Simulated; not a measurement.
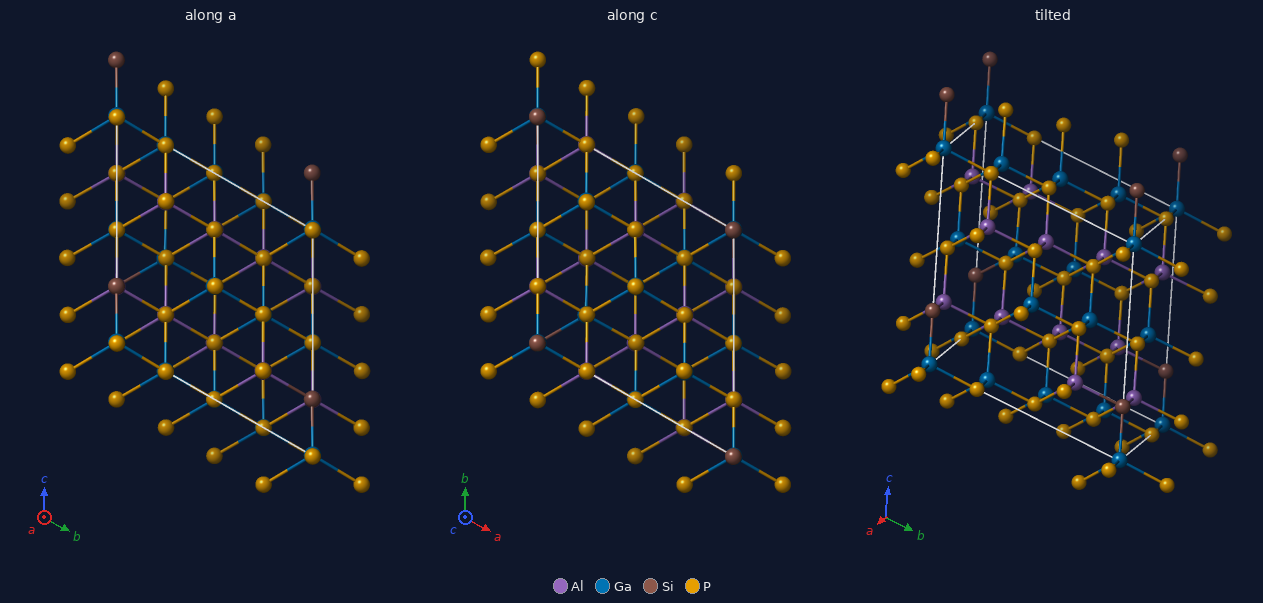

Structure drawing (ball-and-stick), viewed along the a axis, along the c axis and slightly off an axis. Lines trace the edges of the simulation cell. Some atoms of the next cells are drawn as well. Cell: a = 9.539 Å, b = 9.539 Å, c = 9.539 Å, α = 109.43°, β = 109.43°, γ = 109.55°.

- The solid is Al$_{8}$Ga$_{8}$SiP$_{15}$.
- It is face-centred orthorhombic, space group Fmm2 (No. 42).
- The cell holds 32 atoms (8 Al, 8 Ga, 1 Si, 15 P), Z = 1.
- The coordination shell of Si holds two Al and two Ga in a tetrahedral arrangement (about 2.4 Å to Al, 2.4 Å to Ga). The neighbours of P are two Al and two Ga in a tetrahedral arrangement (about 2.4 Å to Al, 2.4 Å to Ga). Al takes three kinds of site: two a cell with three P and one Si in a tetrahedral arrangement (about 2.4 Å to P, 2.4 Å to Si); four a cell with four P in a tetrahedral arrangement at about 2.4 Å; two a cell with four P in a tetrahedral arrangement at about 2.4 Å. Ga takes three kinds of site: four a cell with four P in a tetrahedral arrangement at about 2.4 Å; two a cell with four P in a tetrahedral arrangement at about 2.4 Å; two a cell with three P and one Si in a tetrahedral arrangement (about 2.4 Å to P, 2.4 Å to Si).
- The bonds build a three-dimensional framework.

Its origin is a structure listed in the Materials Project, repeated into a supercell with a point defect put in. The atoms were relaxed in a fixed cell with DFT PBE, scalar-relativistic, plane waves, PAW.

Time and hardware: a run of the PBE relaxation behind this (32 atoms in its input) needed 40 s (wall time) on 4 threads of Arm Neoverse V2, with a peak memory of 1.6 GiB. The command was `dft run input.yaml --threads 4 --pin off --max-ram 6144MiB --backend cpu --events-out ev --progress --plain --runs-dir out`. The host was shared with other jobs. The program was a development build.
